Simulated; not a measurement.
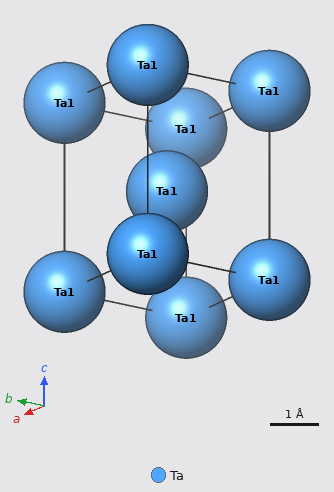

Fig. 1: The input geometry of the first run (spheres-only view of the cell 2 times as large as that of the calculation, set on its symmetry axes, seen at an oblique angle; atoms are numbered from 1 in the order of the input).

## Mending a single-point calculation on Ta

System: Ta (1 atom in the cell).
Method of the first run: DFT, PBEsol, plane waves, PAW, PAW set soft_1, Ueff = 30 eV on Ta f.

The structure derives from an entry of the Crystallography Open Database. Text and figures count atoms from 1; the logs count them from 0 in places.

### Input, the first run
```yaml
crystal:
  lattice:
    - [-1.5418258478, 1.5418258478, 2.0789979731]
    - [1.5418258478, -1.5418258478, 2.0789979731]
    - [1.5418258478, 1.5418258478, -2.0789979731]
  atoms:
    - { symbol: Ta, position: [0.0, 0.0, 0.0] }
basis:
  ecutwfc: 420
kpoints:
  mp_grid: { grid: [22, 22, 22] }
hamiltonian:
  xc: pbesol
  pseudopotentials: { kind: paw, paw: { folder: soft_1 } }
  hubbard: { sites: [{ species: Ta, l: f, u_eff: 30.0 }] }
scf:
  occupations: { method: gaussian, width: 0.15 }
  max_iter: 100
output:
  forces: true
  eigenvalues: true
  stress: true
```

Launched with:
```bash
dft run input.yaml --threads 1 --pin off --max-ram 2048MiB --backend cpu --events-out ev --progress --plain --runs-dir out
```

Hardware: 1 thread of Arm Neoverse V2, 24 GiB of memory available, shared host.

### Output (the first run)
```
Error: inconsistent input (hamiltonian.hubbard.sites[].l, hamiltonian.hubbard.sites[].shell): hamiltonian.hubbard: the Ta pseudopotential carries no l=3 pseudo-atomic shell — pick an l its table provides
```

Q: What should be changed in this input?

A: This input holds a deliberate fault: a U on a shell that isn't there (`hamiltonian.hubbard`). The program refused the input: “inconsistent input (hamiltonian.hubbard.sites[].l, hamiltonian.hubbard.sites[].shell): hamiltonian.hubbard: the Ta pseudopotential carries no l=3 pseudo-atomic shell — pick an l its table provides”

A run of the same system that converges differs from this input as follows (lines with − go, lines with + come):
```diff
-  hubbard: { sites: [{ species: Ta, l: f, u_eff: 30.0 }] }
-  max_iter: 100
```

### Output, shortened to warnings, some set-up lines, iterations and results (the second run)
```
Warning: [file] the record states the generating functional pbe (its physics header spells it `PBE`), which answers neither for hamiltonian.xc's functional nor for the pbesol family's — results may be inconsistent (PPs are generated against a specific XC)
Basis set: ecut = 420 eV, 371 PW (Γ), exchange–correlation on 48×48×48 points (8 copies of the dense FFT grid, shifted against one another)
Symmetry: 16 space group operations
k-points: 834 of 10648
Initial density: superposition of atomic densities (chi_scale 0.1, normalization cell)
[...]
SCF iter   1: F=—  HF=-9807.263748 eV  |F-HF|=—  |Δ(HF+E_count)|=         —  Δρ=4.71e-2  dr2=4.66e-1  ethr=3.10e-3  ⟨swp⟩=5.0  Hψ=47481  notcnv=0
SCF iter   2: F=—  HF=-9807.142872 eV  |F-HF|=—  |Δ(HF+E_count)|=   1.21e-1  Δρ=2.85e-2  dr2=1.63e-1  ethr=3.10e-3  ⟨swp⟩=2.0  Hψ=18839  notcnv=0  defer=23
SCF iter   3: F=—  HF=-9807.085262 eV  |F-HF|=—  |Δ(HF+E_count)|=   5.76e-2  Δρ=1.14e-3  dr2=1.07e-4  ethr=1.26e-3  ⟨swp⟩=2.6  Hψ=16173  notcnv=0  defer=92
SCF iter   4: F=—  HF=-9807.085324 eV  |F-HF|=—  |Δ(HF+E_count)|=   6.19e-5  Δρ=1.51e-4  dr2=2.30e-6  ethr=8.26e-7  ⟨swp⟩=2.6  Hψ=12228  notcnv=0  defer=92
SCF iter   5: F=—  HF=-9807.085323 eV  |F-HF|=—  |Δ(HF+E_count)|=   6.72e-7  Δρ=1.91e-5  dr2=5.85e-8  ethr=7.69e-10  ⟨swp⟩=6.8  Hψ=45604  notcnv=0
SCF iter   6: F=-9807.085323 eV  HF=-9807.085323 eV  |F-HF|=6.37e-11  |Δ(HF+E_count)|=   1.87e-8  Δρ=1.73e-6  dr2=1.97e-10  ethr=4.50e-10  ⟨swp⟩=2.0  Hψ=30244  notcnv=0
SCF 1 converged in 6 iterations: F = -9807.085323 eV  dr2 = 1.97e-10
SCF converged after 6 iterations
Free energy (F): -9807.085323 eV
Harris-Foulkes:  -9807.085323 eV  (|F-HF|=6.37e-11)
Internal energy: -9807.069604 eV  (E = F + TS)
E sigma→0 (E₀):  -9807.077464 eV
Entropy (-TS):   -0.015719 eV (-15.719 meV/atom)
Fermi energy:    16.779829 eV
--- Per-component energies (eV) ---
  E_band       = -132.488122
  E_kinetic    = 389.540317
  E_local      = -602.886664  (includes V_loc(G=0)·N_el)
  E_nonlocal   = -8.859869
  E_hartree    = 213.000595
  E_xc         = -317.299002
  E_vxc        = -231.502680  (∫ρ·V_xc dr)
  E_paw        = -8181.081706  (= ΣΔE_a)
  E_vpaw       = -104.780214  (= ΣTr[D̂ρ^β])
  E_aug_tail   = 0.000098  (compensation charges beyond the density's cutoff)
  E_ewald      = -1299.697085
  E_core_change = 0.213713  (= ΣΔE_core)
  E_smearing   = -0.015719  (= −TS)
  E_closure    = 0.000000  (closes the sum)
  Σ components = -9807.085323   (vs F -9807.085323, Δ=0.00e0)
--- Forces (eV/Å), atoms counted from 1 ---
  atom   1  Ta    -0.00000000     0.00000000     0.00000000
  max |Σ_I F_I| component: 2.47e-32 eV/Å
--- Stress (GPa, compression-positive) ---
      -12.623888       0.000000       0.000000
        0.000000     -12.623888       0.000000
        0.000000      -0.000000     -18.383380
  P = ⅓ Tr σ = -14.5437 GPa (-145.437 kbar)
```

### The two runs side by side

| quantity | the first run | the second run |
| --- | --- | --- |
| outcome | refused | converged |
| free energy per atom (eV) | – | −9807.0853 |
| gap on the mesh (eV) | – | 0.00 |
| pressure (GPa) | – | −14.54 |
| volume per atom (Å³) | – | 19.77 |
| largest force (eV/Å) | – | 0.000 |
| SCF iterations | – | 6 |
| irreducible k-points | – | 834 |
| plane waves at Γ | – | 371 |

Notes on the second run: The program warns: the PAW datasets were made with another functional. Spin–orbit coupling is left out, which matters for Ta. The cell is under a tension of 14.5 GPa at this level, so it is not at its equilibrium volume.
